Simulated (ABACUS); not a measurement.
## Energy of MoPt2 along an even scaling of the cell

System: MoPt2 (Immm, 3 atoms in the cell).
Method: Kohn-Sham DFT of a periodic cell, PBEsol, PseudoDojo NC SR 0.4.1 PBEsol standard, no spin polarisation (ABACUS 3.10.1).

The 5 runs differ only in the geometry, by an even scaling of the cell at fixed fractional positions. The structure derives from an entry of the Crystallography Open Database.

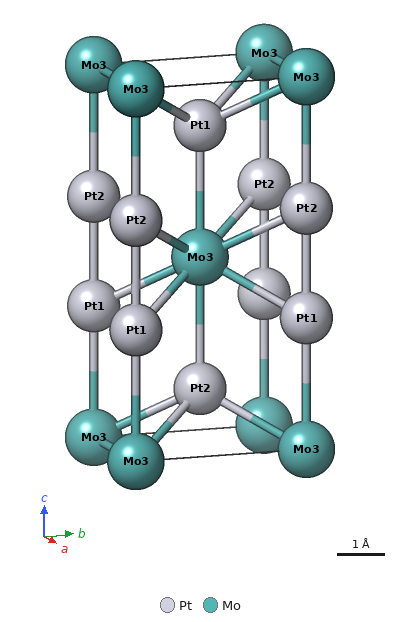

Figure 1. The structure of run 3 (ball-and-stick view of the cell 2 times as large as that of the calculation, set on its symmetry axes, seen slightly off an axis; atoms are numbered from 1 in the order of the input).

### Input file of run 3
```
INPUT_PARAMETERS
suffix              MoPt2
calculation         scf
basis_type          pw
pseudo_dir          ./
symmetry            1
dft_functional      pbesol
ecutwfc             84
pseudo_rcut         7
nspin               1
nbands              30
ks_solver           dav
smearing_method     fd
smearing_sigma      0.00367493
scf_thr             1e-08
scf_nmax            100
mixing_type         broyden
mixing_beta         0.7
cal_force           1
cal_stress          1
kpar                4
```

### File STRU of run 3
```
ATOMIC_SPECIES
Pt 195.0840 Pt.upf
Mo 95.9500 Mo.upf

LATTICE_CONSTANT
1.8897261246

LATTICE_VECTORS
-1.3647782456 1.9443620203 4.0913548717
1.3647782456 -1.9443620203 4.0913548717
1.3647782456 1.9443620203 -4.0913548717

ATOMIC_POSITIONS
Direct

Pt
0.0
2
0.3530000000 0.3530000000 0.0000000000 1 1 1
0.6470000000 0.6470000000 0.0000000000 1 1 1

Mo
0.0
1
0.0000000000 0.0000000000 0.0000000000 1 1 1
```

### File KPT of run 3
```
K_POINTS
0
Gamma
12 12 12 0 0 0
```

Command:
```bash
OMP_NUM_THREADS=1 mpirun -np 4 abacus > log
```

Run 4 differs from it as follows:
```diff
--1.3647782456 1.9443620203 4.0913548717
-1.3647782456 -1.9443620203 4.0913548717
-1.3647782456 1.9443620203 -4.0913548717
+-1.3740000000 1.9575000000 4.1190000000
+1.3740000000 -1.9575000000 4.1190000000
+1.3740000000 1.9575000000 -4.1190000000
```

### Results, with one run withheld

```csv
run,volume per atom (Å³),"free energy per atom, from the lowest run given (meV)",pressure (GPa)
1,13.885,140.61,35.73
2,14.180,83.24,26.58
3,14.476,41.79,18.42
4,14.771,?,?
5,15.067,0.00,4.68
```

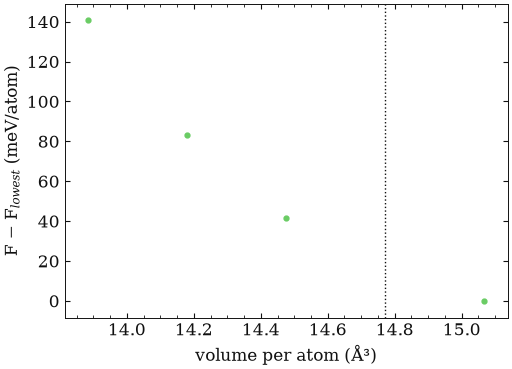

Figure 2. Free energy per atom of the runs given; the dotted line marks run 4.

Estimate the energy of run 4 from the others.

A quadratic polynomial in V^(−2/3) (the Birch–Murnaghan form), fitted to the 4 runs given, misses them by at most 0.11 meV per atom. With x = V^(−2/3) − 0.16902 Å⁻², it reads F = 52.129 + 16578 x + 1.2461e+06 x² (meV per atom). At run 4 it gives 14.43 meV per atom, and the run itself gives 14.56. The slope of the fit gives a pressure −dF/dV of 11.20 GPa there, and the run prints 11.14 GPa. The two needn't agree exactly: the fit is approximate, and the printed stress carries an error of its own. The fit has no minimum inside this range.

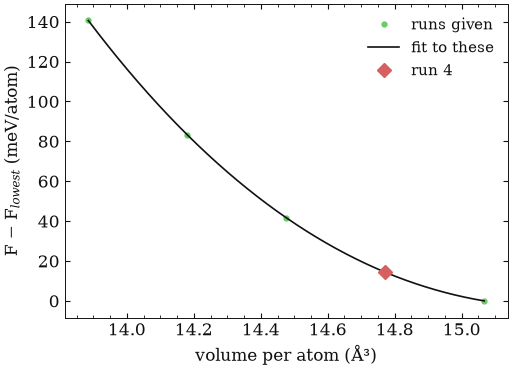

Figure 3. The fit and the withheld run.

### Some lines of the output (run 4)
```
[...]
                             Volume (A^3) = 44.3139
 E_Fermi        1.8234099845         24.8087655798
 E_Fermi        1.7441335590         23.7301544748
 E_Fermi        1.7451476667         23.7439521185
 E_Fermi        1.7565553322         23.8991613699
 E_Fermi        1.7524382832         23.8431460449
 E_Fermi        1.7526714189         23.8463180191
 E_Fermi        1.7527375147         23.8472172980
 E_KS(sigma->0) -662.8239189838      -9018.1820688696
 E_Fermi        1.7527715015         23.8476797127
 final etot is -9018.1895798 eV
 EFERMI = 23.847679713 eV
 TOTAL-PRESSURE: 111.430885 KBAR
 !FINAL_ETOT_IS -9018.1895797950146516 eV
```

Notes: Spin–orbit coupling is left out, which matters for Pt.

Run times: 5 timed runs behind this (PBEsol equation of state; inputs of 3 atoms) took 5.9 to 6.7 min of wall time each (median 6 min), on 4 MPI ranks of Intel Xeon Platinum 8259CL (Skylake/Cascade Lake). The hosts were shared with other jobs.
